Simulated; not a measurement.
Hf3N4 (Pnma, No. 62): coordinates from a relaxation with the program, DFT PBE, scalar-relativistic, plane waves, PAW.

```
CELL_PARAMETERS angstrom
9.85356 0.00000 0.00000
0.00000 3.25063 0.00000
0.00000 0.00000 10.74123
ATOMIC_POSITIONS crystal
Hf 0.06979 0.75000 0.87500
Hf 0.10634 0.75000 0.40680
Hf 0.22672 0.75000 0.14584
Hf 0.27328 0.25000 0.64584
Hf 0.39366 0.25000 0.90680
Hf 0.43021 0.25000 0.37500
Hf 0.56979 0.75000 0.62500
Hf 0.60634 0.75000 0.09320
Hf 0.72672 0.75000 0.35416
Hf 0.77328 0.25000 0.85416
Hf 0.89366 0.25000 0.59320
Hf 0.93021 0.25000 0.12500
N 0.00868 0.75000 0.22464
N 0.10320 0.25000 0.52989
N 0.14158 0.25000 0.01749
N 0.23857 0.25000 0.28492
N 0.26143 0.75000 0.78492
N 0.35842 0.75000 0.51749
N 0.39680 0.75000 0.02989
N 0.49132 0.25000 0.72464
N 0.50868 0.75000 0.27536
N 0.60320 0.25000 0.97011
N 0.64158 0.25000 0.48251
N 0.73857 0.25000 0.21508
N 0.76143 0.75000 0.71508
N 0.85842 0.75000 0.98251
N 0.89680 0.75000 0.47011
N 0.99132 0.25000 0.77536
```

**What will a dark-field STEM-like image along [010] show? The image is simulated as a sum over atoms of Z^1.6, blurred by a 0.65 Å probe (no channelling). The probe carries 25 % of its weight in a tail 2.5 times as wide. The display is stretched by a gamma of 0.65; percentages refer to the linear signal.**

The columns repeat on a rectangular net of 9.85 × 10.74 Å (plane group p2gg). The brightest columns hold 1 Hf per repeat. The N columns make no clear peak of their own: they are too faint or too near a brighter column. The shortest distance between visible columns is 2.90 Å in projection (between Hf columns). Along the beam the structure repeats every 3.25 Å (by the cell; the image doesn't show it).

```tsv
column	atoms along the beam per repeat	peak brightness
Hf	1 Hf	100 %
N	1 N	5 %
```

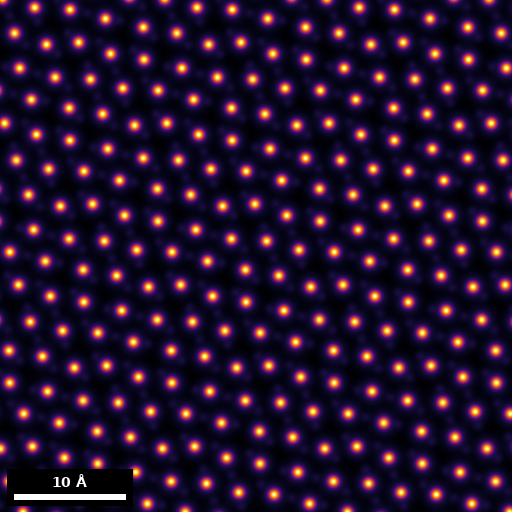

The simulated image.

Timing: the PBE cell relaxation behind this (28 atoms in its input) took 4.2 min (wall time) on 4 threads of Intel Xeon Platinum 8259CL (Skylake/Cascade Lake). The command was `dft run input.yaml --threads 4 --pin off --max-ram 10240MiB --backend cpu --events-out ev --progress --plain --runs-dir out`. The host was shared, and the program was a development build.
